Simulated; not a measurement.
# Ge₄₈Si (charge +1): single-point calculation (part 2 of 2)

Ge₄₈Si (defect cell, 49 atoms in the cell, total charge +1); DFT PBE, scalar-relativistic, plane waves, PAW, spin-polarised; cutoff 420 eV, 2×2×2 k-mesh, Gaussian smearing of 0.05 eV, collinear spins. The structure derives from a Materials Project entry.

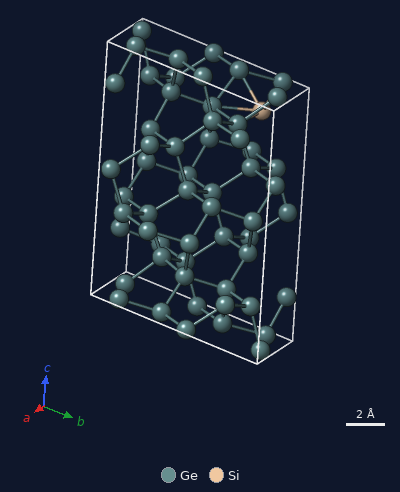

Figure 1. The structure (ball-and-stick view of the cell of the calculation, seen slightly off an axis). An atom can appear more than once, as a periodic image.

## Output, continued
```
  k-point 0 ↑: bands = ["-16.3914", "-16.3826", "-16.3610", "-16.3586", "-16.3529", "-16.3436", "-16.3252", "-16.3230", "-16.3182", "-16.3069", ... 196 levels left out ..., "-15.8501", "-15.8498", "-15.8458", "-15.8457", "-15.8447", "-15.8385", "-15.8327", "-15.8301", "-15.8298", "-15.8234", "-15.8209", "-15.8179", "-15.8158", "-15.8129", "-15.8099", "-15.8081", "-15.8015", "-15.7986", "-15.7962", "-15.7941", "-15.7933", "-15.7910", "-15.7901", "-15.7844", "-15.7815", "-15.7796", "-15.7772", "-15.7719", "-15.7713",
      "-15.7680", "-15.7643", "-15.7585", "-15.7547", "-15.7443", "-4.3122", "-3.5258", "-3.2479", "-2.8656", "-2.6635", "-2.5986", "-2.5308", "-2.4968", "-2.4962", "-2.4905", "-2.4708", "-2.1464", "-2.1127", "-1.6523", "-1.5545", "-1.5131", "-1.4760", "-1.2760", "-1.2678", "-1.2142", "-1.2128", "-1.1919", "-1.1471", "-0.5973", "0.0112", "0.3313", "0.6839", "0.7579", "0.7702", "0.7869", "0.8312", "1.0048", "1.0451", "1.0586", "1.0766",
      "1.0983", "1.8658", "2.0866", "2.3860", "2.4860", "2.5494", "2.5498", "2.5921", "2.6025", "2.6147", "2.6907", "3.6951", "3.9042", "4.0972", "4.1126", "4.1606", "4.2167", "4.6540", "4.8614", "4.8761", "5.0367", "5.2071", "5.2137", "5.3273", "5.4747", "5.4854", "5.5741", "5.6869", "5.6927", "5.8624", "5.8668", "5.9079", "5.9261", "5.9433", "5.9727", "5.9771", "6.0161", "6.0195", "6.0695", "6.0696",
      "6.0981", "6.0988", "6.1442", "6.1469", "6.1521", "6.1618", "6.1859", "6.2618", "6.2729", "6.2839", "6.3106", "7.0543", "7.0751", "7.0788", "7.1162", "7.2068", "7.2166", "7.2481", "7.3909", "8.3656", "8.5416", "8.6094", "8.7306", "8.7629", "9.0724", "9.0982", "9.1350", "9.2222", "9.4793", "9.7281", "9.8049", "9.8352", "10.2130", "10.3795", "10.5731", "10.6686", "10.7084", "10.7329", "10.8251", "10.8375",
      "10.8608", "10.9189", "10.9580", "10.9681", "10.9863", "10.9948", "11.0256", "11.0373", "11.1055", "11.1353", "11.3471", "11.4952", "11.5106", "11.6717", "11.6904", "11.7588", "11.8178", "11.8719", "11.8971", "11.9423", "11.9768", "12.0770", "12.1711", "12.3260", "12.3280", "12.4413", "12.5571", "12.8815", "12.8973", "12.9706", "13.0762", "13.1122", "13.1457", "13.1547", "13.1750", "13.1856", "13.2116", "13.2353", "13.2698", "13.2949",
      "13.3095", "13.3225", "13.4207", "13.5612", "13.5831", "13.6323", "13.7412", "13.8192", "13.9845", "14.0234", "14.0703"]
  k-point 1 ↑: bands = ["-16.3914", "-16.3826", "-16.3610", "-16.3585", "-16.3529", "-16.3436", "-16.3251", "-16.3230", "-16.3182", "-16.3069", ... 196 levels left out ..., "-15.8504", "-15.8498", "-15.8462", "-15.8455", "-15.8444", "-15.8375", "-15.8323", "-15.8303", "-15.8291", "-15.8236", "-15.8206", "-15.8177", "-15.8153", "-15.8126", "-15.8094", "-15.8080", "-15.8016", "-15.7989", "-15.7963", "-15.7945", "-15.7935", "-15.7913", "-15.7901", "-15.7843", "-15.7815", "-15.7796", "-15.7773", "-15.7720", "-15.7713",
      "-15.7681", "-15.7643", "-15.7585", "-15.7548", "-15.7444", "-4.2249", "-3.8644", "-3.1007", "-2.7983", "-2.7601", "-2.7145", "-2.3849", "-2.2877", "-2.1215", "-2.0802", "-2.0294", "-2.0179", "-1.9803", "-1.9553", "-1.9138", "-1.9081", "-1.8774", "-1.8682", "-1.8537", "-1.8050", "-0.7968", "-0.5963", "-0.2564", "-0.1854", "-0.1467", "-0.1011", "0.2114", "0.3451", "0.6532", "1.0946", "1.2645", "1.4088", "1.4145", "1.4608", "1.4992",
      "1.5723", "1.5820", "1.5844", "1.6672", "1.8098", "2.3530", "2.3758", "2.4117", "2.8117", "2.8727", "2.9231", "2.9737", "3.9771", "4.0844", "4.1281", "4.3074", "4.4092", "4.7147", "4.7774", "4.9945", "5.0269", "5.2719", "5.5556", "5.5839", "5.6397", "5.6730", "5.7453", "5.7723", "5.7913", "5.8132", "5.8146", "5.8309", "5.8336", "5.8673", "5.8677", "5.9108", "5.9832", "6.0286", "6.0961", "6.0965",
      "6.1495", "6.1751", "6.2031", "6.2097", "6.2435", "6.2755", "6.2937", "6.3082", "6.3371", "6.3848", "6.4142", "6.5683", "6.6623", "6.8056", "6.8609", "6.8669", "6.8986", "7.3485", "8.0288", "8.1469", "8.1940", "8.3021", "9.0908", "9.3505", "9.3921", "9.6182", "9.6652", "9.7849", "9.7866", "9.8542", "9.8799", "9.8992", "9.9440", "9.9769", "10.0336", "10.0849", "10.1960", "10.2197", "10.2647", "10.5108",
      "10.5903", "10.7021", "10.7771", "10.7982", "10.9108", "10.9708", "11.0798", "11.1147", "11.2583", "11.3601", "11.3858", "11.4187", "11.4650", "11.4889", "11.6048", "11.7879", "11.8547", "11.9090", "11.9627", "11.9645", "12.0641", "12.1196", "12.1275", "12.1763", "12.2023", "12.2152", "12.4501", "12.4953", "12.5677", "12.7004", "13.0628", "13.0952", "13.3097", "13.3408", "13.3896", "13.6060", "13.6455", "13.6754", "13.7146", "13.7829",
      "13.8158", "13.8474", "13.8595", "13.9464", "13.9635", "14.0160", "14.0478", "14.0533", "14.0789", "14.1939", "14.2044"]
  k-point 2 ↑: bands = ["-16.3913", "-16.3826", "-16.3610", "-16.3587", "-16.3528", "-16.3432", "-16.3251", "-16.3238", "-16.3176", "-16.3064", ... 196 levels left out ..., "-15.8540", "-15.8515", "-15.8460", "-15.8437", "-15.8416", "-15.8381", "-15.8353", "-15.8281", "-15.8264", "-15.8225", "-15.8210", "-15.8198", "-15.8189", "-15.8152", "-15.8094", "-15.8075", "-15.8038", "-15.8004", "-15.7959", "-15.7940", "-15.7910", "-15.7898", "-15.7879", "-15.7842", "-15.7834", "-15.7770", "-15.7758", "-15.7705", "-15.7696",
      "-15.7673", "-15.7635", "-15.7594", "-15.7561", "-15.7464", "-4.0935", "-3.7089", "-3.4012", "-3.2564", "-2.7328", "-2.5998", "-2.4795", "-2.4548", "-2.3986", "-2.3781", "-2.1109", "-2.1037", "-1.9838", "-1.9645", "-1.8050", "-1.7310", "-1.2791", "-1.2232", "-1.2046", "-1.1784", "-0.9052", "-0.8810", "-0.8522", "-0.8012", "0.1440", "0.2764", "0.3037", "0.4910", "0.5994", "0.6714", "0.7414", "0.7720", "1.3140", "1.3310", "1.4197",
      "1.6426", "1.7975", "1.8718", "1.9024", "1.9223", "2.2291", "2.2858", "2.3441", "2.3654", "2.8145", "3.9550", "4.0099", "4.1080", "4.2746", "4.3618", "4.4416", "4.4927", "4.5711", "4.6000", "4.6263", "4.6974", "4.9088", "4.9688", "5.2332", "5.2362", "5.2835", "5.3314", "5.4357", "5.4531", "5.5022", "5.5544", "5.5857", "5.6138", "5.6728", "5.6844", "5.7383", "5.7748", "6.1540", "6.2236", "6.3267",
      "6.3439", "6.4145", "6.4579", "6.5577", "6.5981", "6.6198", "6.6566", "6.6635", "6.8034", "6.8270", "6.8330", "6.8504", "6.8675", "7.1791", "7.2279", "7.3055", "7.4252", "7.4870", "7.5047", "7.6701", "7.8510", "7.9591", "8.8430", "9.2011", "9.2588", "9.3251", "9.5210", "9.5507", "9.7687", "9.8731", "9.9796", "10.0091", "10.1700", "10.2014", "10.2719", "10.2891", "10.3287", "10.3368", "10.3698", "10.4189",
      "10.5030", "10.5338", "10.8411", "10.8545", "10.9476", "11.0511", "11.2002", "11.3843", "11.3981", "11.4558", "11.4965", "11.5189", "11.5457", "11.5917", "11.6282", "11.7857", "11.9260", "11.9704", "12.0539", "12.0719", "12.1086", "12.1346", "12.1912", "12.2318", "12.2973", "12.3815", "12.4474", "12.4855", "12.4989", "12.5245", "12.5653", "12.6233", "12.7216", "12.7789", "12.8953", "12.9448", "12.9855", "13.0498", "13.0789", "13.1121",
      "13.2816", "13.3787", "13.4764", "13.6131", "13.6867", "13.7204", "13.8602", "13.8803", "13.9658", "14.0870", "14.1048"]
  k-point 7 ↓: bands = ["-16.3912", "-16.3828", "-16.3609", "-16.3589", "-16.3527", "-16.3431", "-16.3252", "-16.3241", "-16.3175", "-16.3058", ... 196 levels left out ..., "-15.8487", "-15.8476", "-15.8462", "-15.8456", "-15.8449", "-15.8438", "-15.8339", "-15.8310", "-15.8254", "-15.8238", "-15.8220", "-15.8165", "-15.8163", "-15.8141", "-15.8077", "-15.8074", "-15.8061", "-15.8022", "-15.7974", "-15.7956", "-15.7952", "-15.7946", "-15.7921", "-15.7811", "-15.7799", "-15.7779", "-15.7753", "-15.7706", "-15.7698",
      "-15.7653", "-15.7644", "-15.7643", "-15.7507", "-15.7450", "-3.9630", "-3.3931", "-3.3325", "-3.3038", "-3.2105", "-3.2007", "-2.6777", "-2.5528", "-2.5415", "-2.4891", "-2.1683", "-2.1561", "-1.5829", "-1.5174", "-1.2954", "-1.2181", "-1.1255", "-1.1141", "-1.0792", "-1.0659", "-1.0119", "-0.9669", "-0.6576", "-0.4997", "0.0038", "0.0279", "0.0978", "0.4636", "0.4755", "0.5141", "0.5708", "0.7366", "0.7812", "0.7956", "0.8104",
      "0.8405", "1.8544", "1.8773", "2.1953", "2.5228", "2.5396", "2.5731", "2.5770", "3.7881", "3.7938", "3.9620", "3.9702", "4.0203", "4.1090", "4.1849", "4.2113", "4.2191", "4.2502", "4.2557", "4.3061", "4.3145", "4.3890", "4.4281", "4.9614", "5.0598", "5.3534", "5.3701", "5.5057", "5.5831", "5.6994", "5.7334", "5.7483", "5.8686", "5.9257", "5.9291", "5.9938", "6.0145", "6.0394", "6.0490", "6.1285",
      "6.1343", "6.2411", "6.2640", "6.6009", "6.6284", "6.6429", "6.6444", "6.9003", "6.9413", "7.0624", "7.0939", "7.1130", "7.1718", "7.2342", "7.2531", "7.2619", "7.2774", "7.4594", "7.7400", "7.7999", "7.8063", "7.8283", "8.5700", "9.1588", "9.1724", "9.2411", "9.3729", "9.4002", "9.4985", "9.6420", "9.8516", "9.9097", "9.9388", "10.2090", "10.2861", "10.5007", "10.6030", "10.6946", "10.7619", "10.8485",
      "10.8729", "10.8899", "10.9250", "10.9297", "10.9934", "10.9975", "11.0931", "11.1228", "11.1583", "11.4333", "11.4868", "11.5178", "11.5221", "11.6172", "11.7645", "11.8675", "11.8931", "11.8962", "11.9515", "12.0360", "12.0477", "12.0777", "12.1698", "12.2114", "12.2192", "12.2534", "12.3185", "12.3717", "12.5529", "12.6902", "12.8063", "12.8427", "12.8542", "12.8887", "12.9371", "13.0248", "13.0472", "13.0713", "13.1363", "13.1845",
      "13.2190", "13.2905", "13.3680", "13.4256", "13.5645", "13.6135", "13.8977", "13.9362", "14.0519", "14.0934", "14.1340"]
--- Löwdin populations: 49 sites ---
  site symbol       q [e]    m [muB]
     0     Ge     13.9620     0.0000
     1     Ge     13.9404     0.0000
     2     Ge     13.9617     0.0000
     3     Ge     13.9683     0.0000
     4     Ge     13.9611     0.0000
     5     Ge     13.9633     0.0000
     6     Ge     13.9640     0.0000
     7     Ge     13.9646     0.0000
     8     Ge     13.9676    -0.0000
     9     Ge     13.9653     0.0000
    10     Ge     13.9491     0.0000
    11     Ge     13.9657     0.0000
    12     Ge     13.9602     0.0000
    13     Ge     13.9559    -0.0000
    14     Ge     13.9566     0.0000
    15     Ge     13.9569     0.0000
    16     Ge     13.9614     0.0000
    17     Ge     13.9660     0.0000
    18     Ge     13.9725     0.0000
    19     Ge     13.9627     0.0000
    20     Ge     13.9632     0.0000
    21     Ge     13.9641     0.0000
    22     Ge     13.9592     0.0000
    23     Ge     13.9575    -0.0000
    24     Ge     13.9404     0.0000
    25     Ge     13.9620     0.0000
    26     Ge     13.9683     0.0000
    27     Ge     13.9617     0.0000
    28     Ge     13.9633     0.0000
    29     Ge     13.9611     0.0000
    30     Ge     13.9646     0.0000
    31     Ge     13.9640     0.0000
    32     Ge     13.9653     0.0000
    33     Ge     13.9676    -0.0000
    34     Ge     13.9657     0.0000
    35     Ge     13.9490     0.0000
    36     Ge     13.9603     0.0000
    37     Ge     13.9559    -0.0000
    38     Ge     13.9565     0.0000
    39     Ge     13.9569     0.0000
    40     Ge     13.9614     0.0000
    41     Ge     13.9660     0.0000
    42     Ge     13.9725     0.0000
    43     Ge     13.9627     0.0000
    44     Ge     13.9632     0.0000
    45     Ge     13.9641     0.0000
    46     Ge     13.9592     0.0000
    47     Ge     13.9575    -0.0000
    48     Si      3.7671     0.0000
  spilling = 0.001621 (of n_electrons = 675.000000)
--- Bader charges: 49 sites ---
  site symbol  charge [e]  shift [e]    m [muB]
     0     Ge      0.0242     0.0001     0.0000
     1     Ge     -0.0420     0.0005     0.0000
     2     Ge      0.0229     0.0001     0.0000
     3     Ge      0.0220     0.0001     0.0000
     4     Ge      0.0249     0.0001     0.0000
     5     Ge      0.0188     0.0000     0.0000
     6     Ge      0.0196     0.0000     0.0000
     7     Ge      0.0212     0.0000     0.0000
     8     Ge      0.0313     0.0001     0.0000
     9     Ge      0.0192     0.0000     0.0000
    10     Ge     -0.0173     0.0001     0.0000
    11     Ge      0.0203     0.0001     0.0000
    12     Ge      0.0386     0.0000     0.0000
    13     Ge     -0.0524     0.0007     0.0000
    14     Ge      0.0312     0.0000     0.0000
    15     Ge      0.0275     0.0001     0.0000
    16     Ge      0.0250     0.0000     0.0000
    17     Ge      0.0193     0.0000     0.0000
    18     Ge      0.0142     0.0000     0.0000
    19     Ge      0.0205     0.0000     0.0000
    20     Ge      0.0272     0.0000     0.0000
    21     Ge      0.0189     0.0000     0.0000
    22     Ge      0.0270     0.0000     0.0000
    23     Ge      0.0288     0.0000     0.0000
    24     Ge     -0.0418     0.0005     0.0000
    25     Ge      0.0242     0.0001     0.0000
    26     Ge      0.0221     0.0001     0.0000
    27     Ge      0.0228     0.0001     0.0000
    28     Ge      0.0190     0.0000     0.0000
    29     Ge      0.0251     0.0001     0.0000
    30     Ge      0.0210     0.0000     0.0000
    31     Ge      0.0196     0.0000     0.0000
    32     Ge      0.0192     0.0000     0.0000
    33     Ge      0.0315     0.0001     0.0000
    34     Ge      0.0204     0.0001     0.0000
    35     Ge     -0.0172     0.0001     0.0000
    36     Ge      0.0387     0.0000     0.0000
    37     Ge     -0.0524     0.0007     0.0000
    38     Ge      0.0313     0.0000     0.0000
    39     Ge      0.0275     0.0001     0.0000
    40     Ge      0.0250     0.0000     0.0000
    41     Ge      0.0193     0.0000     0.0000
    42     Ge      0.0142     0.0000     0.0000
    43     Ge      0.0205     0.0000     0.0000
    44     Ge      0.0272     0.0000     0.0000
    45     Ge      0.0189     0.0000     0.0000
    46     Ge      0.0270     0.0000     0.0000
    47     Ge      0.0288     0.0000     0.0000
    48     Si      0.2174     0.0044     0.0000
  estimated error of the sums over rays = 4.9e-4 e
```

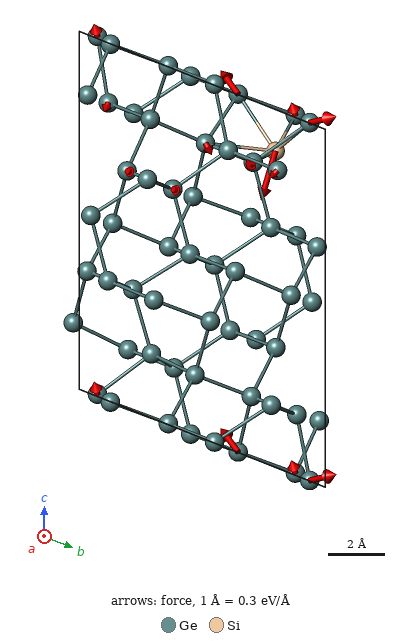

Figure 2. Forces on the atoms as red arrows (ball-and-stick view of the cell of the calculation, along the a axis); the smallest are left out. The largest act on Si49 (0.56 eV/Å); Ge14, Ge38 (0.40 eV/Å); Ge2, Ge25 (0.17 eV/Å). Atoms are counted from 1 in the order of the input and aren't labelled in the picture. The geometry is not a stationary point of this energy.

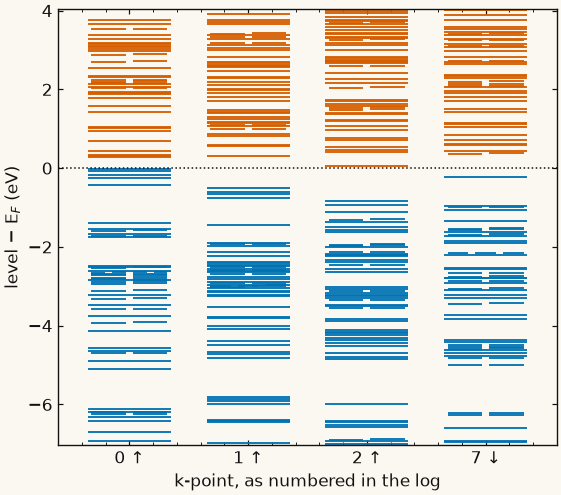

Figure 3. Kohn–Sham levels near the Fermi level (dotted) at the few k-points that the log prints; levels within 0.02 eV of each other stand side by side. The system is metallic on the full mesh.

## Summary

```csv
quantity,value
outcome,converged
electrons treated,675
free energy,−206799.0396 eV
Fermi energy,8.795 eV
gap on the k-point mesh,none (metallic)
net moment of the cell,0.00 μB
integrated absolute moment,0.00 μB
largest force (length of the vector),0.564 eV/Å
wall time,4 min (CPU time 30 min)
peak memory,12 GiB
```

## Remarks

Notes on the run: starting moments were lost or changed. The cell is charged and computed with a neutralising background, so its energy and pressure depend on the cell and aren't those of a real crystal.

Hardware used: 8 threads of Arm Neoverse V2. The host was shared with other jobs. The program was a development build.
